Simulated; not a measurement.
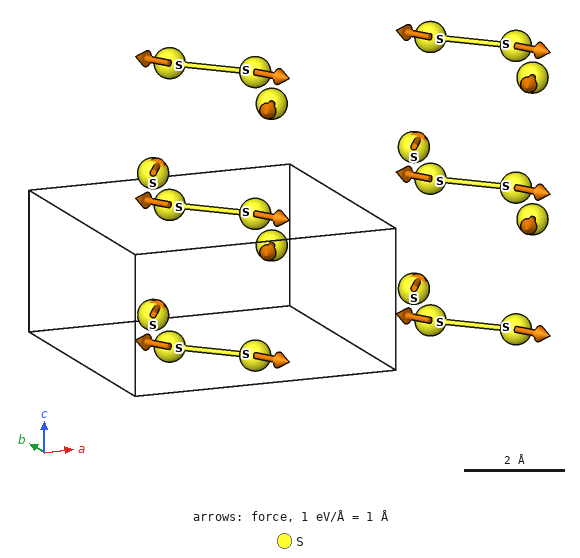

Starting geometry of crystalline S (set up in P4_2/mnm) (coarse preliminary run) with the computed forces as orange arrows. The picture is a ball-and-stick view of the cell of the calculation, repeated 2 × 1 × 2 with one cell outlined, seen slightly off an axis.

Case: as before, with the keys of group bands set back to the reference's.

Level of theory: DFT PBE, scalar-relativistic, plane waves, PAW. Set-up: plane-wave cutoff 420 eV; k-point mesh 2 × 1 × 5; occupations gaussian; smearing width 0.1 eV; no spin polarisation; atoms relaxed in a fixed cell; force threshold 0.09 eV/Å; at most 10 steps.

Question: Is this structure relaxed? If not, where do the atoms go?

Answer: It isn't relaxed: the largest force vector, on S atoms, is 0.90 eV/Å. The final displacements have little in common with the starting forces (cosine between the two patterns −0.09). The largest moves, 0.73 Å, are those of S atoms. The cell stays as it was. Some distances before and after: S–S 1.873 → 1.927 Å. The space group (tolerance 0.01 Å) goes from P4_2/mnm (No. 136) to Immm (No. 71). The energy falls by 177 meV per atom in 5 geometry steps. The largest force component goes from 0.78 to 0.029 eV/Å. The run took of the order of 10 core-seconds on a shared host.

Limits of the set-up: the k-point mesh may be coarse for a cell with partly filled bands.
